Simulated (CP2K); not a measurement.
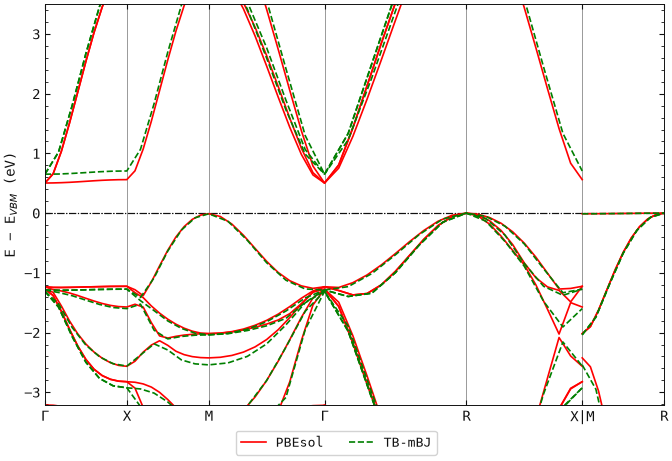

Band structures of WO₃, space group Pm-3m, 4 atoms in the cell (cubic a = 3.806 Å), by two methods on the same cell. Each is counted from its own valence-band top.

**What changes from one method to the other?**

PBEsol gives a gap of 0.50 eV along the path and TB-mBJ gives a gap of 0.65 eV along the path.

Settings. PBEsol: POTENTIAL_UZH W GTH-PBE-q14, O GTH-PBE-q6; TZVP-MOLOPT-PBE-GTH basis, no spin polarisation, no spin-orbit coupling, 7×7×7 k mesh, Fermi-Dirac smearing of 0.01 eV (CP2K 2026.2). TB-mBJ: POTENTIAL_UZH W GTH-PBE-q14, O GTH-PBE-q6; TZVP-MOLOPT-PBE-GTH basis, no spin polarisation, no spin-orbit coupling, 7×7×7 k mesh, Fermi-Dirac smearing of 0.05 eV (CP2K).

The potentials were made for another functional. The basis of atomic orbitals isn't converged, which shifts gaps and empty levels. Spin-orbit coupling is left out, which matters for W. The usual form of WO3 is monoclinic. TB-mBJ: this is a model potential without an energy functional, so only levels have meaning. LDA, GGA and most meta-GGA functionals understate gaps. The cell is at −4 GPa in PBEsol.

Wall time of the runs with 4 atoms in the input: PBEsol band structure, 19 s; TB-mBJ band structure, 2 min. They ran on 4 MPI ranks of Arm Neoverse V2. Launch command: `OMP_NUM_THREADS=1 mpirun -n 4 cp2k.psmp -i wo3_bands.inp -o wo3_bands.out`. Each time covers all that its run computed. The hosts were shared with other jobs, which can slow a run.
